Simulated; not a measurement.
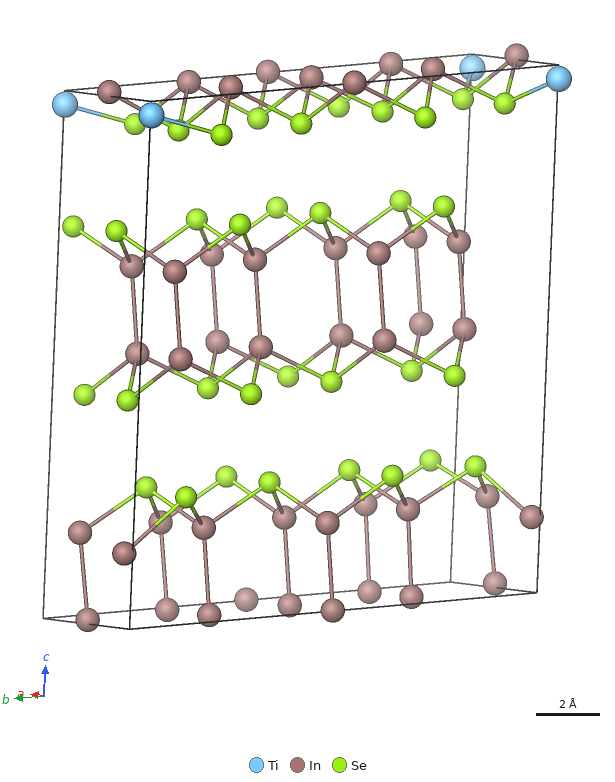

*The input geometry (ball-and-stick view of the cell of the calculation, seen at an oblique angle). An atom can appear more than once, as a periodic image.*

**Single-point calculation, with input and output: TiIn$_{31}$Se$_{32}$ (part 1 of 2)**

TiIn$_{31}$Se$_{32}$ (defect cell, 64 atoms in the cell), computed with DFT PBE, scalar-relativistic, plane waves, PAW, spin-polarised.

The structure derives from an entry of the Crystallography Open Database.

Input:
```yaml
crystal:
  lattice:
    - [-4.0, -6.928203, 0.0]
    - [12.0, -6.928203, 0.0]
    - [0.0, 2.309401, 16.88]
  atoms:
    - { symbol: Ti, position: [-0.0004793161, -0.0021887225, -0.0265731733], spin: 0.6 }
    - { symbol: In, position: [0.5057741237, -0.0042308885, 0.0071191416], spin: 0.01 }
    - { symbol: In, position: [0.2487671995, 0.255508621, 0.0048753631] }
    - { symbol: In, position: [0.3746989292, 0.1248680481, 0.5002604592] }
    - { symbol: In, position: [0.752742672, 0.2514345317, 0.0038597111] }
    - { symbol: In, position: [0.8741897858, 0.1250342176, 0.4999392197] }
    - { symbol: In, position: [0.5006100735, 0.5005240046, 0.0008648479] }
    - { symbol: In, position: [0.6247058105, 0.3739541386, 0.5004849136] }
    - { symbol: In, position: [-0.0003520007, 0.501137621, 0.0011679129] }
    - { symbol: In, position: [0.1248662268, 0.3744366295, 0.5010177431] }
    - { symbol: In, position: [0.7448817851, 0.7496012625, 0.0042254202], spin: 0.01 }
    - { symbol: In, position: [0.8753189392, 0.6248863514, 0.5006737324] }
    - { symbol: In, position: [0.254656816, 0.7505570359, 0.0044390037] }
    - { symbol: In, position: [0.374005635, 0.6249466201, 0.5009000741] }
    - { symbol: In, position: [0.12490114, 0.8746498715, 0.5003252951] }
    - { symbol: In, position: [0.6240219605, 0.8748919284, 0.5007256851] }
    - { symbol: In, position: [0.0384248321, 0.0123009089, 0.1434583891], spin: -0.01 }
    - { symbol: In, position: [0.5443103921, 0.0152107806, 0.1727224901], spin: 0.01 }
    - { symbol: In, position: [0.2929535115, 0.2632059419, 0.1703293594] }
    - { symbol: In, position: [0.4167337364, 0.1387560292, 0.6660843347] }
    - { symbol: In, position: [0.7921034985, 0.2617674759, 0.169661684] }
    - { symbol: In, position: [0.9163086543, 0.1395427203, 0.6656542634] }
    - { symbol: In, position: [0.5419188023, 0.5139446979, 0.1668444827] }
    - { symbol: In, position: [0.6665048939, 0.3882463067, 0.6662426475] }
    - { symbol: In, position: [0.0410613633, 0.5140327495, 0.1669294874] }
    - { symbol: In, position: [0.1667044584, 0.3885592595, 0.6666328832] }
    - { symbol: In, position: [0.7919118096, 0.7646032285, 0.169902919] }
    - { symbol: In, position: [0.9167233417, 0.6389663453, 0.6663064393] }
    - { symbol: In, position: [0.2896485353, 0.7652909832, 0.1700874958] }
    - { symbol: In, position: [0.4160341026, 0.6389290329, 0.666641116] }
    - { symbol: In, position: [0.1677082314, 0.888488797, 0.6660075213] }
    - { symbol: In, position: [0.6652911011, 0.888701106, 0.6663424948] }
    - { symbol: Se, position: [0.2349632888, 0.0783482208, 0.9275049012], spin: -0.02 }
    - { symbol: Se, position: [0.7334065338, 0.0750749168, 0.925342397], spin: -0.01 }
    - { symbol: Se, position: [0.4813487988, 0.3258058705, 0.9244339168] }
    - { symbol: Se, position: [0.60461673, 0.2013631949, 0.422059083] }
    - { symbol: Se, position: [0.9797720817, 0.3274310221, 0.9235767203] }
    - { symbol: Se, position: [0.1052919147, 0.2019301256, 0.422855416] }
    - { symbol: Se, position: [0.730735194, 0.5783000017, 0.9234009647] }
    - { symbol: Se, position: [0.8555887098, 0.4516434188, 0.4236619425] }
    - { symbol: Se, position: [0.2305929977, 0.578551827, 0.9239979287] }
    - { symbol: Se, position: [0.3552725293, 0.451750321, 0.4237226628] }
    - { symbol: Se, position: [0.9789561115, 0.827603402, 0.9251389413], spin: -0.02 }
    - { symbol: Se, position: [0.105158137, 0.7017884284, 0.4226431337] }
    - { symbol: Se, position: [0.4792708171, 0.8267683531, 0.9233498626] }
    - { symbol: Se, position: [0.6052078702, 0.7015898921, 0.4236597222] }
    - { symbol: Se, position: [0.3550856329, 0.9518342773, 0.4228679581] }
    - { symbol: Se, position: [0.8549853473, 0.9516064225, 0.4233583342] }
    - { symbol: Se, position: [0.2992967218, 0.1001207438, 0.2404626102] }
    - { symbol: Se, position: [0.8235030875, 0.0994101189, 0.2406120699] }
    - { symbol: Se, position: [0.5621372715, 0.3542883508, 0.2453831509] }
    - { symbol: Se, position: [0.6859661797, 0.2283329571, 0.7439665877] }
    - { symbol: Se, position: [0.0603133028, 0.3547509254, 0.2449676001] }
    - { symbol: Se, position: [0.1860792267, 0.2281936942, 0.7438489311] }
    - { symbol: Se, position: [0.8109486319, 0.6031989701, 0.245098341] }
    - { symbol: Se, position: [0.935553132, 0.4786702298, 0.7435634701] }
    - { symbol: Se, position: [0.3107233428, 0.6032812694, 0.2444557871] }
    - { symbol: Se, position: [0.4361188919, 0.4785625, 0.7437496305] }
    - { symbol: Se, position: [0.0580413412, 0.8614226772, 0.2393384992] }
    - { symbol: Se, position: [0.185575124, 0.7289986156, 0.7441744639] }
    - { symbol: Se, position: [0.5603539616, 0.8530456457, 0.2473294191], spin: 0.01 }
    - { symbol: Se, position: [0.685842741, 0.7287878181, 0.7438132836] }
    - { symbol: Se, position: [0.4356649643, 0.9790996019, 0.7441439777] }
    - { symbol: Se, position: [0.9359785871, 0.9788965838, 0.7426407312] }
magnetization:
  spin_polarized: true
basis:
  ecutwfc: 420
  fft_grid_basis: typed
kpoints:
  mp_grid: { grid: [2, 1, 1] }
hamiltonian:
  xc: pbe
  pseudopotentials: { kind: paw }
scf:
  occupations: { method: gaussian, width: 0.05 }
  n_extra_bands: 23
output:
  forces: true
  stress: false
  eigenvalues: true
  bader: false
  write_density: false
  volumetric_format: npy
  populations: true
  band_densities:
    - { e_range: [-0.25, 0.25] }
    - { e_range: [-1.2, 0.0] }
    - { e_range: [0.0, 1.2] }
  dos:
    e_range: [-30, 8]
    de: 0.02
    method: { smearing: { sigma: 0.03, scheme: gaussian } }
    projected: { site_lists: { In: [In], Se: [Se], Ti: [Ti] } }
checkpoint:
  read: start.run
  write: ck
  compress: false
  write_wavefunctions: false
  write_every: 100000
```

Hardware: 8 threads of Arm Neoverse N1, 98 GiB of memory available, shared host.

Launched with:
```bash
dft run input.yaml --threads 8 --pin off --max-ram 16384MiB --backend cpu --events-out ev --progress --plain --runs-dir out
```

What the program printed:
```
Warning: the band count 487 (scf.n_extra_bands) hosts the net moment |M| = 0.5800 μB (N_el = 927) but caps the reachable moment at 2·n_bands − N_el = 47.0000 μB, below the 557 bands that the automatic rule leaves for it — a moment growing past the seed, or the majority channel's smearing tail, pins there with fewer empty majority states than that count leaves; raise or omit scf.n_extra_bands unless the cap is intended
Warning: checkpoint.read: spin seed differs: saved 068a95fd58ea…, current 9bbbd5f9d8cf…; the loaded state replaces the seed-built initial guess (but the starting_ns of a DFT+U solve that opens without the state's occupation matrices), so the run may converge into the producing seed's basin, or, where the symmetry group that follows from this deck's starting moments and starting_ns does not hold the saved magnetisation, lose that magnetisation at its first build. Where atoms have moved since the state was saved, this difference can also decide whether moments are moved with them. A self-consistent run of this deck without the state starts from its starting moments and, under a DFT+U term, its starting_ns
scf.n_extra_bands = 23 over 464 filled bands (N_el = 927.0): the run solves 487 bands
Engine: dft, aarch64-unknown-linux-gnu
Pseudopotentials: kind: paw
Pseudopotential: Ti, paw, valence charge 12, recommended cutoff 420 eV (normal), Ti.paw
Pseudopotential: In, paw, valence charge 13, recommended cutoff 420 eV (normal), In.paw
Pseudopotential: Se, paw, valence charge 16, recommended cutoff 420 eV (normal), Se.paw
Functional definition: PBE
  parameter kappa = 0.804
  parameter beta = 0.06672455060314922
  exchange = pbe_x(kappa = kappa, mu = beta*pi^2/3)
  correlation = pbe_c(beta = beta)
Crystal: 64 atoms, lattice volume = 1871.169 Å³
Basis set: ecut = 420 eV, 36627 PW (Γ), exchange–correlation on 108×192×240 points (8 copies of the dense FFT grid, shifted against one another)
Bands: 487, of which v1, the nominal top of the filled ones, is band 464 counted from 1 (463 counted from 0)
Symmetry: 1 space group operations
Space group: P1 (ITA 1), of the structure as read, at distance tolerance 1.2e-4 Å
Magnetic group: BNS 1.1 (UNI 1), of the structure as read, at distance tolerance 1.2e-4 Å
k-points: 2
Non-local potential: Ti, projectors of the file, l = 0: 3, l = 1: 2, l = 2: 3, l = 3: 1
Non-local potential: In, projectors of the file, l = 0: 2, l = 1: 2, l = 2: 2, l = 3: 2
Non-local potential: Se, projectors of the file, l = 0: 2, l = 1: 2, l = 2: 3, l = 3: 1
PAW form: soft (Blöchl's): semilocal exchange-correlation on the pseudo side does not see the compensation charge
PAW one-centre angular grid: Ti, 590 points (default); XC on 64 Gauss nodes
PAW one-centre angular grid: In, 590 points (default); XC on 64 Gauss nodes
PAW one-centre angular grid: Se, 590 points (default); XC on 64 Gauss nodes
Initial density: read from a saved state, or passed on in memory by an earlier SCF of this step, an earlier step, the calling program or the single point that the run made first
Stability of the state it starts from, as read at its close in the collinear treatment: not read negative (Ritz values of 1 − χ₀K, real part plus size of imaginary part, from 0.32 to 0.35, by its mixing steps under no symmetry); its run was given moments
Starting moments: Σ|m| = 0.7 μB on 9 of 64 sites; this step starts from the density that it was given
Initial wavefunctions: pseudopotential atomic-orbital guess
Functional: x = pbe(κ = 0.804, μ = 0.2195149727645171), c = pbe(β = 0.06672455060314922)
iter 1 solved again at ethr=2.57e-8 eV; its pass at ethr=3.10e-3 eV (dr2=2.39e-4 eV) is discarded
SCF iter   1: F=—  HF=-351075.058764 eV  |F-HF|=—  |Δ(HF+E_count)|=         —  Δρ=3.83e-7 (↑3.83e-7 ↓1.56e-7)  dr2=8.58e-9  dr2_m=5.66e-10  M=0.892 μB ∫|m|=1.121 μB  β_m=0.30  ethr=2.57e-8  ⟨swp⟩=3.5  Hψ=12931  notcnv=0
eigensolver tolerance schedule: the retry pair's looser diagonalisation over-reported the residual by 27797.82 of it (diagonalisation noise at 0.30 of the residual, at the tolerance the schedule requests for it); recorded, not acted on — ethr = c·dr2/N_el stays at c = 1.0e-1
preconditioner: auto → Resta (q_TF=auto, 2.427 Å⁻¹)  ε∞=4.2  [insulator: Δε(μ)=0.053 eV  Ē_g=11.781 eV  σ=0.050 eV  W_gap=0.54  n_scr=444 (ndim 8)  ℏωp=21.0 eV  f_vac=0.078  D(μ)=11.19/eV (n_scr^D=40)  ε∞_Penn≈4.2]
spin=Collinear: Resta preconditioning applied to the charge; magnetization (m = ρ↑ − ρ↓) channel mixes plain (no charge-response kernel on spin).
SCF iter   2: F=—  HF=-351075.059314 eV  |F-HF|=—  |Δ(HF+E_count)|=   5.51e-4  Δρ=6.22e-7 (↑6.22e-7 ↓1.56e-7)  dr2=2.59e-8  dr2_m=1.11e-9  M=0.893 μB ∫|m|=1.121 μB  β_m=0.30  ethr=1.00e-12  ⟨swp⟩=6.5  Hψ=8910  notcnv=0
SCF iter   3: F=-351075.059314 eV  HF=-351075.059314 eV  |F-HF|=4.95e-9  |Δ(HF+E_count)|=  5.82e-10  Δρ=3.36e-7 (↑3.36e-7 ↓6.60e-8)  dr2=6.04e-9  dr2_m=4.45e-10  M=0.892 μB ∫|m|=1.121 μB  ethr=1.00e-12  ⟨swp⟩=2.0  Hψ=3818  notcnv=0
SCF 1 converged in 3 iterations: F = -351075.059314 eV  dr2 = 6.04e-9
  greatest PAW one-centre occupation: 1.000 electrons in one spin orbital (limit 2), on the Se atom at site 33 (counted from 0), in its partial waves of l = 2
NSCF: frozen V_eff on 2 k-points
SCF converged after 3 iterations
Magnetization: 0.8925 μB (463.9462 up, 463.0538 down)
Absolute magnetization: 1.1152 μB (∫|ρ↑−ρ↓|, with the PAW one-centre terms)
Spin contamination: 0.0576 ħ² per cell (⟨S²⟩ above its minimum at these occupations)
Per-site moments (μB) at R_I (Å): [(0.596931204808144, 0.9993685603991469), (0.01139684029911976, 1.0946057524513055), (0.0034961399028743192, 1.093703853898619), (0.0002939805507840739, 1.0940754043827325), (0.0013077242055898224, 1.0958045121982223), (0.00031143782908246866, 1.093605677977955), (0.0007246489102693929, 1.0957095970592734), (0.00048699550171712503, 1.0946532043378783), (0.000557998389958113, 1.0952282095771915), (0.000325133886075471, 1.0937916533001906), (0.005993348143695651, 1.096306827200484), (0.000265483948506252, 1.0939728306793974), (0.0014374599557810087, 1.0939650901493607), (0.0002765501569742661, 1.0942380810987118), (0.00030061598699703196, 1.0940941376569753), (0.00022049513299018714, 1.0944295895765024), (-0.005262484514941936, 1.1271538326309425), (0.005969069027815652, 1.0834139964177487), (0.0018200487279750207, 1.082658061775526), (0.00020031998794660334, 1.0942731599117208), (0.00014263481524331303, 1.082191701435685), (0.00021966051874448595, 1.0948165260461824), (0.00012964928344815621, 1.0946401084754398), (0.0002583312265593485, 1.0942494697131273), (0.0003835443119740561, 1.092330492167419), (0.000144496960893583, 1.0944837398403557), (0.0027038296345415127, 1.0855587431380194), (0.00021270152337343295, 1.0943575035786688), (0.00026234889141445655, 1.0835226771600788), (0.00023964970165517258, 1.0941406704442844), (0.0003946262760118649, 1.0938767175390591), (0.00016261063326866685, 1.093280542048971), (-0.019379588336473345, 0.9993685603991469), (-0.01384105513909918, 1.0153698150799253), (0.001307201179085328, 1.0967192034190985), (0.00044883262482517134, 1.095016438209932), (0.0007526740616651899, 1.093703853898619), (0.0005285619061934216, 1.0937916533001906), (0.0009418191736753481, 1.0952282095771915), (0.0003218899845728113, 1.0939728306793974), (1.7916571897429186e-5, 1.0955897816369822), (2.183082121641575e-5, 1.0942380810987118), (-0.01530675274293866, 1.0080105033136497), (0.00020507543474353686, 1.0940941376569753), (0.0014127439608473233, 1.0939650901493607), (0.0002860658856900739, 1.0944295895765024), (0.0003354824478689603, 1.0940754043827325), (8.747056199287197e-5, 1.093605677977955), (-0.0026565428595451725, 1.082658061775526), (0.0028193006873379555, 1.082191701435685), (0.0013495542654829139, 1.0913806802912636), (3.702508747698555e-5, 1.0942494697131273), (0.0011617365186230833, 1.092330492167419), (-0.0002331531084617171, 1.0945448634681383), (0.0020410915050482117, 1.0920658196477901), (0.00019540418756124403, 1.0943575035786688), (0.0002796132606662, 1.092045709930079), (0.0002975214215958991, 1.0941406704442844), (-0.0010893622787341226, 1.0835226771600788), (9.195342721408852e-5, 1.0938767175390591), (0.005087468827888935, 1.092493466423533), (2.4534229788943572e-5, 1.093280542048971), (-0.0002664219848463293, 1.0942731599117208), (0.00038246643430709255, 1.095064174505345)]
Free energy (F): -351075.059314 eV
Harris-Foulkes:  -351075.059314 eV  (|F-HF|=4.95e-9)
Internal energy: -351075.045333 eV  (E = F + TS)
E sigma→0 (E₀):  -351075.052324 eV
Entropy (-TS):   -0.013982 eV (-0.218 meV/atom)
Fermi energy:    7.676271 eV
--- Per-component energies (eV) ---
  E_band       = -14780.116821
  E_kinetic    = 11592.873431
  E_local      = -126182.048280  (includes V_loc(G=0)·N_el)
  E_nonlocal   = -7672.323815
  E_hartree    = 58194.005681
  E_xc         = -10102.484530
  E_vxc        = -6335.367365  (∫ρ·V_xc dr)
  E_paw        = -191013.828903  (= ΣΔE_a)
  E_vpaw       = -2571.243652  (= ΣTr[D̂ρ^β])
  E_aug_tail   = -0.018371  (compensation charges beyond the density's cutoff)
  E_ewald      = -85891.220546
  E_smearing   = -0.013982  (= −TS)
  E_closure    = -0.000000  (closes the sum)
  Σ components = -351075.059314   (vs F -351075.059314, Δ=0.00e0)
--- Forces (eV/Å), atoms counted from 1 ---
  atom   1  Ti     0.01015298     0.01540231    -0.02559028
  atom   2  In     0.01455156    -0.00536107    -0.01159530
  atom   3  In    -0.00723890    -0.00406455    -0.00556537
  atom   4  In    -0.00199871     0.00031099    -0.00247692
  atom   5  In     0.00529515     0.00205225     0.00075490
  atom   6  In     0.00171194    -0.00049488    -0.00250790
  atom   7  In    -0.00834538     0.00300088     0.00021961
  atom   8  In    -0.00033237     0.00097980    -0.00067271
  atom   9  In    -0.00077905     0.00283614    -0.00141905
  atom  10  In    -0.00352491     0.00234340    -0.00223576
  atom  11  In     0.00050000     0.00175029    -0.00901611
  atom  12  In     0.00134400     0.00050876    -0.00216400
  atom  13  In    -0.00175937     0.00249465    -0.01002105
  atom  14  In     0.00051164    -0.00162325    -0.00107112
  atom  15  In    -0.00060208    -0.00305282    -0.00517590
  atom  16  In     0.00406341     0.00038786    -0.00758293
  atom  17  In     0.00417524     0.00121853     0.00068793
  atom  18  In    -0.00130764    -0.00070668    -0.00467433
  atom  19  In     0.00511096     0.00131528    -0.00429573
  atom  20  In     0.00203163    -0.00289472    -0.00256779
  atom  21  In    -0.00448541    -0.00888143    -0.00687587
  atom  22  In     0.00348767    -0.00185505     0.00123671
  atom  23  In     0.00011004     0.00206848     0.00007104
  atom  24  In     0.00142336     0.00058974     0.00170202
  atom  25  In     0.00096613     0.00066207     0.00060836
  atom  26  In    -0.00071919    -0.00026960     0.00182750
  atom  27  In    -0.00362610    -0.00704408     0.00291143
  atom  28  In    -0.00054454    -0.00141122     0.00308534
  atom  29  In     0.00279769     0.00708069    -0.00096392
  atom  30  In    -0.00111573     0.00249723    -0.00047065
  atom  31  In    -0.00188423     0.00254005     0.00012379
  atom  32  In    -0.00131286    -0.00404971     0.00019271
  atom  33  Se    -0.00658767    -0.00892301     0.01284550
  atom  34  Se    -0.01308093     0.00869694     0.02359108
  atom  35  Se     0.00139916     0.00850917     0.00296793
  atom  36  Se    -0.00096269    -0.00016231     0.00982094
  atom  37  Se     0.00350277     0.00231615     0.00409687
  atom  38  Se    -0.00211119    -0.00457540     0.01128001
  atom  39  Se     0.00321434    -0.00412184     0.00540055
  atom  40  Se     0.00187034    -0.00267506     0.01053353
  atom  41  Se     0.00839259    -0.00517738     0.00497826
  atom  42  Se     0.00023751    -0.00265221     0.00931007
  atom  43  Se    -0.00104105    -0.00256088     0.01457613
  atom  44  Se     0.00125903    -0.00125480     0.01132348
  atom  45  Se    -0.00562744     0.00179108    -0.00129480
  atom  46  Se     0.00207954    -0.00247636     0.01165169
  atom  47  Se    -0.00393183    -0.00069931     0.00936985
  atom  48  Se    -0.00462172     0.00206951     0.00933422
  atom  49  Se    -0.00107411    -0.00388736    -0.00503952
  atom  50  Se    -0.00271748    -0.00475895    -0.00285616
  atom  51  Se     0.00688100    -0.00446618    -0.00415832
  atom  52  Se     0.00067964    -0.00156534    -0.00062479
  atom  53  Se     0.00029656    -0.00111146    -0.00553055
  atom  54  Se     0.00604363     0.00402570    -0.00170416
  atom  55  Se    -0.00116232    -0.00280241    -0.00671341
  atom  56  Se     0.00147379     0.00211118     0.00144128
  atom  57  Se    -0.00018635     0.00055745    -0.00819993
  atom  58  Se     0.00013268    -0.00052677    -0.00108078
```

The run behind this (64 atoms in its input, 3 SCF iterations) took 10 min of wall time on 8 threads of Arm Neoverse N1. The machine was shared with other jobs. The program was a development build.
